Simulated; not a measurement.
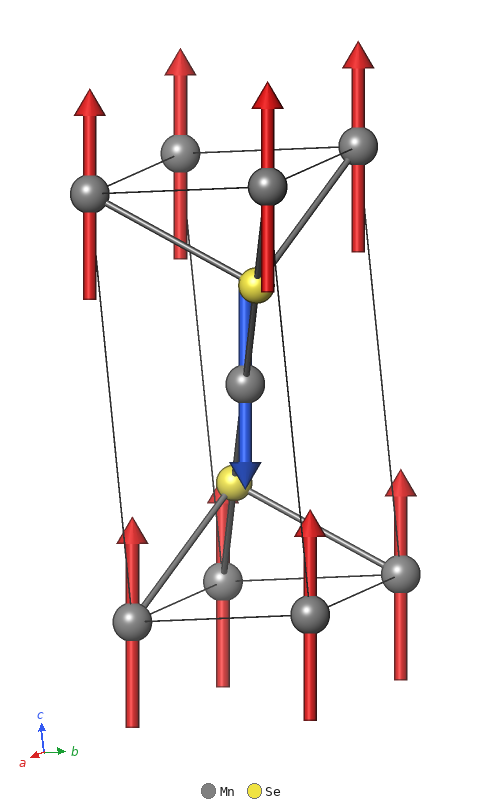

Structure drawing (ball-and-stick), viewed slightly off an axis. The frame is the cell (the run's own, in a reduced setting); atoms at its boundary are shown with their periodic copies. Arrows are the site magnetic moments above 0.25 μB (those induced on non-metal atoms are left out); longer means larger, and red and blue are up and down (without spin-orbit coupling the axis itself is arbitrary).

This is the state reached for MnSe. Calculation details: unnamed code, DFT PBE, scalar-relativistic, plane waves, PAW; plane-wave cutoff 420 eV, k-points about 0.20 Å⁻¹ apart, Gaussian smearing of 0.05 eV, collinear spins.

Which kind of magnetic order is this?

Antiferromagnetic (within this cell). Site moments: 1 Mn +4.1 μB and 1 Mn −4.1 μB. The net spin moment of the whole cell is 0.0 μB.

The initial geometry was a structure as deposited in the Crystallography Open Database. The cell was then strained or its atoms displaced on purpose. The program was used for an electronic-structure calculation on it.

A run of the PBE single point behind this (4 atoms in its input) took 18 s on 4 threads of Arm Neoverse V2, with a peak memory of 0.89 GiB. Command: `dft run input.yaml --threads 4 --pin off --max-ram 7168MiB --backend cpu --events-out ev --progress --plain --runs-dir out`. The host was shared, so the time is rough. The program was a development build.
